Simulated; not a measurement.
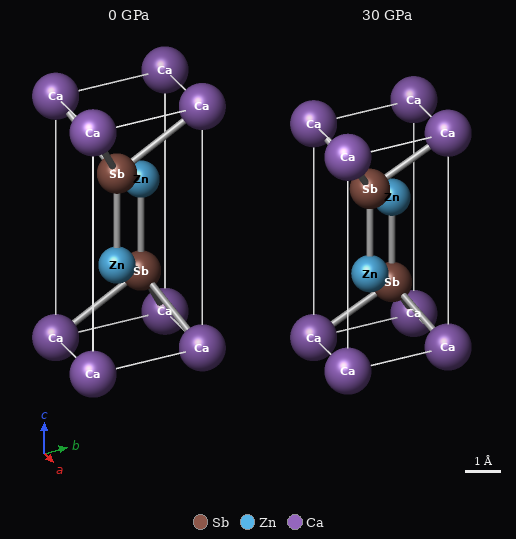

A crystal of CaZn$_{2}$Sb$_{2}$ (set up in P-3m1), relaxed (cell and atoms) at several target pressures. The picture shows the first and the last member. Style: ball-and-stick. Shown: the cell of the calculation, slightly off an axis.

Computed with an electronic-structure code: LDA, built-in PAW. (plane-wave cutoff 420 eV; k-point mesh 5 × 5 × 3; occupations fermi-dirac; smearing width 0.05 eV; no spin polarisation; cell and atoms relaxed; force threshold 0.01 eV/Å)

```tsv
pressure (GPa)	volume (Å³/atom)	a (Å)	c (Å)
0	23.830	4.383	7.163
2	23.012	4.339	7.057
5	?	?	?
10	20.728	4.203	6.776
20	18.974	4.097	6.527
30	17.748	4.018	6.346
```

Estimate the missing row from the others, and compare with the calculation.

Murnaghan's form V = V₀(1 + B′P/B₀)^(−1/B′), with V₀ = 23.830 Å³ from the row at zero pressure, fits the other rows with B₀ = 53.8 GPa and B′ = 3.96 (largest miss 0.013 Å³). At 5 GPa it gives 23.830 × (1 + 3.96 × 5/53.8)^(−1/3.96) = 22.017 Å³ per atom. The calculation gives 21.994 Å³/atom (a = 4.278 Å, c = 6.938 Å). The estimate is 0.023 Å³/atom too high. From the first member to the last: Ca–Sb 3.124 → 2.766 Å, Sb–Zn 2.714 → 2.516 Å, Sb–Zn 2.649 → 2.459 Å.

The whole series:

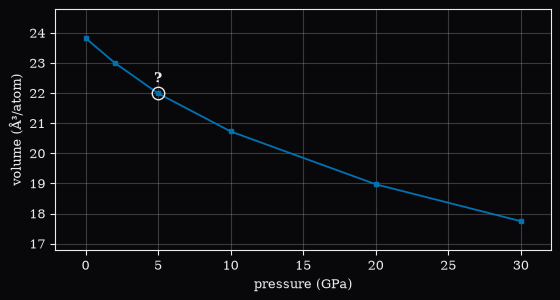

Each member starts from this one structure; whether another phase lies lower wasn't checked.

Time and hardware: 6 timed runs behind this (LDA cell relaxation; inputs of 5 atoms) took 12 to 20 s of wall time each (median 17 s), on 2 threads of Arm Neoverse V2. Launch command: `dft run input.yaml --threads 2 --pin off --max-ram 5632MiB --backend cpu --events-out ev --progress --plain --runs-dir out`. The hosts were shared, and the program was a development build.
